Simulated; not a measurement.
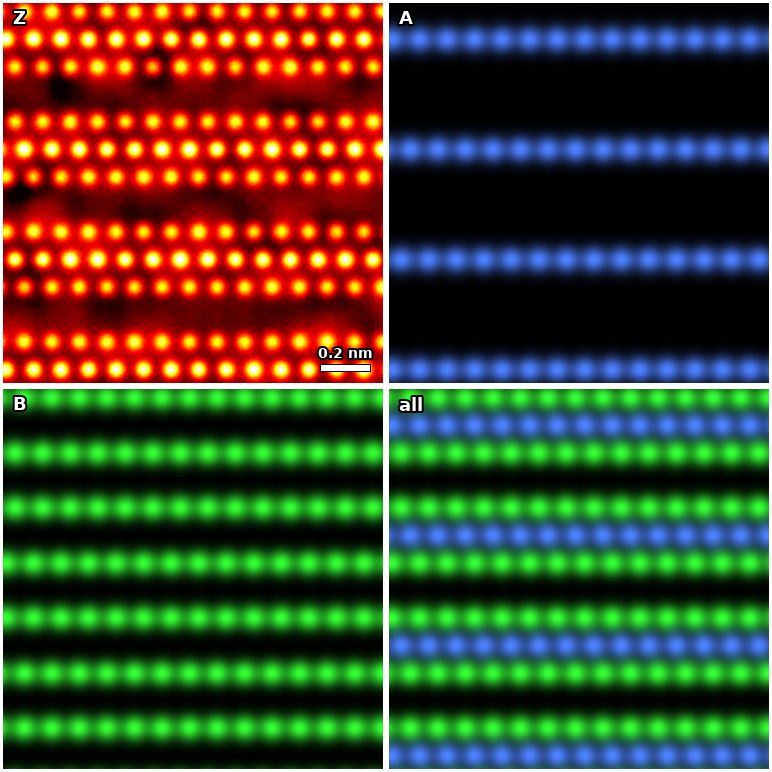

NaHF₂ (R-3m, No. 166) along [310]. Panel Z: Simulated incoherent Z contrast: every atom adds Z^1.7 spread by a probe of 0.56 Å full width; channelling and multiple scattering are left out. The probe carries 15 % of its weight in a tail 2.5 times as wide. The display is stretched by a gamma of 0.8; percentages refer to the linear signal. Shot noise and the speckle of an amorphous layer were added. The other panels are simulated element maps (the number of atoms of one element along the beam, blurred by 0.9 Å; each on its own scale, no channelling); the last overlays them. Structure used: coordinates from a relaxation with DFT PBE, scalar-relativistic, plane waves, PAW.

```xyz
12
Lattice="3.5319 0.0000 0.0000 -1.7660 3.0588 0.0000 0.0000 0.0000 13.8753" Properties=species:S:1:pos:R:3 pbc="T T T"
Na    0.0000    0.0000    0.0000
H     1.7660    1.0196   11.5628
F     1.7660    1.0196   12.7096
F     1.7660    1.0196   10.4159
Na    1.7660    1.0196    4.6251
H     0.0000    2.0392    2.3126
F     0.0000    2.0392    3.4594
F     0.0000    2.0392    1.1657
Na    0.0000    2.0392    9.2502
H     0.0000    0.0000    6.9377
F     0.0000    0.0000    8.0845
F     0.0000    0.0000    5.7908
```

Question: Which element does each lettered map show?

Answer: A: Na, B: F. The projected cell (1.16 × 4.64 Å, 95°) holds 4 columns: 2 of F, 1 of Na and 1 of H. No column is shared by two of the mapped elements.

The PBE cell relaxation behind this (4 atoms in its input) took 66 s on one thread of AMD EPYC 7R43 (Zen 3). Command: `dft run input.yaml --threads 1 --pin off --max-ram 2048MiB --backend cpu --events-out ev --progress --plain --runs-dir out`. The host was shared, and the program was a development build.
